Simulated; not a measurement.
The calculation's input:

```
crystal:
  lattice:
    - [0.0, 4.1774046913, 4.6594107733]
    - [2.5758318214, 0.0, 4.6594107733]
    - [2.5758318214, 4.1774046913, 0.0]
  atoms:
    - { symbol: Ti, position: [0.75, 0.75, 0.75] }
    - { symbol: Ti, position: [0.5, 0.5, 0.5] }
    - { symbol: Al, position: [0.081617234, 0.418382766, 0.081617234] }
    - { symbol: Al, position: [0.418382766, 0.081617234, 0.418382766] }
    - { symbol: Al, position: [0.168382766, 0.831617234, 0.168382766] }
    - { symbol: Al, position: [0.831617234, 0.168382766, 0.831617234] }
basis:
  ecutwfc: 420
kpoints:
  mp_grid: { grid: [10, 10, 10] }
hamiltonian:
  xc: pbe
scf:
  occupations: { method: gaussian, width: 0.1 }
output:
  forces: true
  stress: true
  eigenvalues: true
  write_density: true
  write_potential: true
  elf: true
  volumetric_format: npy
relax:
  adjacent_minimum: "off"
  f_tol: 0.01
  max_steps: 60
  cell: { stress_tol: 0.1 }
```

Command:

```sh
dft run input.yaml --threads 1 --pin off --max-ram 2560MiB --backend cpu --events-out ev --progress --plain --runs-dir out
```

Below, planes, directions and counts refer to the conventional cell (a = 5.21 Å, b = 8.23 Å, c = 9.34 Å, α = 90.00°, β = 90.00°, γ = 90.00°).

The fields are those of the run's last geometry, not of the input's.

Space group Fddd; computed without spin polarisation.

Method: DFT PBE, scalar-relativistic, plane waves, PAW.

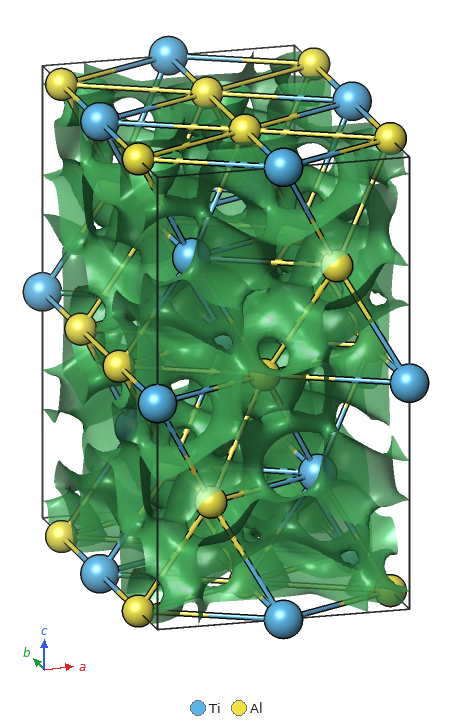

TiAl₂. Isosurface of the electron localisation function at 0.55 (green), seen at an oblique angle. Only the valence region is drawn (cores and ρ < 0.01 e/Å³ removed). Sticks mark near contacts.

In a PAW calculation such maps are meaningful between the atoms, not at the nuclei.

**Describe the localisation domains.**

The ELF exceeds this value in one network that runs through the whole crystal, counted in one cell of 24 atoms. Regions shared between cells count once. Profiles from the grid: Al–Al (2.74 Å): the ELF peaks at about 0.60 between the atoms. Ti–Al (2.74 Å): the ELF is about 0.40 at the midpoint.

**Does the calculation make it a metal, or give it a gap?**

It has no gap at the Fermi level in this calculation.

Time and hardware: a run of the PBE cell relaxation behind this (6 atoms in its input) took 98 s of wall time on one thread of Intel Xeon 6975P-C (Granite Rapids), with a peak memory of 0.69 GiB. The host was shared with other jobs. The program was a development build.
